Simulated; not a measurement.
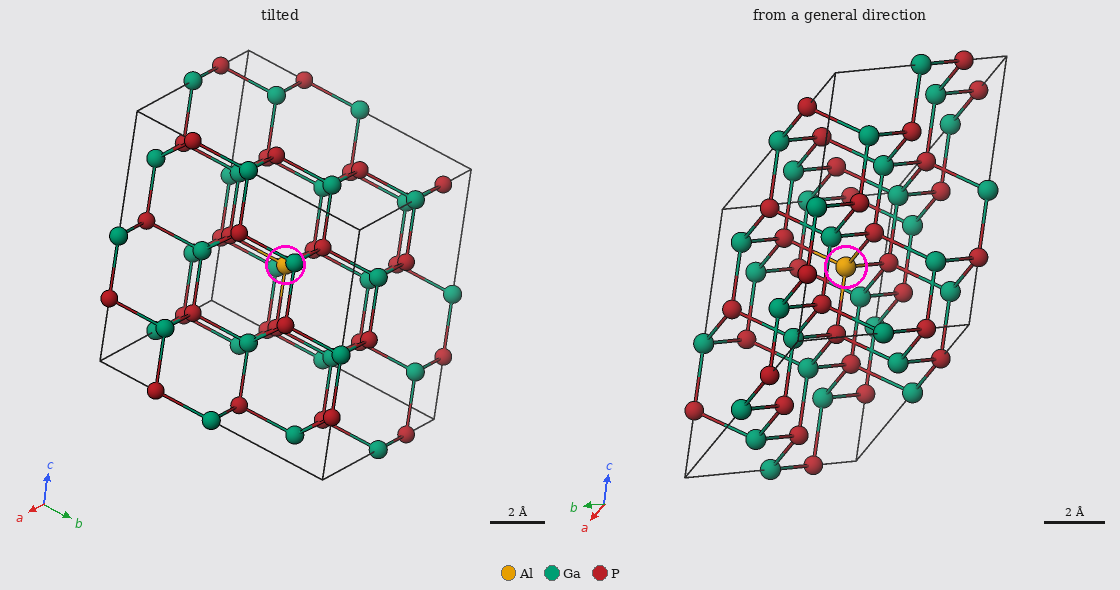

This ball-and-stick model is shown slightly off an axis and from a general direction. The supercell is drawn as a box. The host is GaP, in a cell of 32 sites, and the cell is neutral. A ring marks the defect's site.

What imperfection does the supercell contain?

Answer. Aluminium on a gallium site (a substitutional impurity). It is bonded to four P in a tetrahedral arrangement at about 2.4 Å.

The atoms were relaxed in the host's cell with DFT PBEsol, scalar-relativistic, plane waves, PAW.

The PBEsol relaxation behind this (32 atoms in its input) took 14 s of wall time on 8 threads of Arm Neoverse V1, with a peak memory of 1.4 GiB. The machine was shared, and the program was a development build.
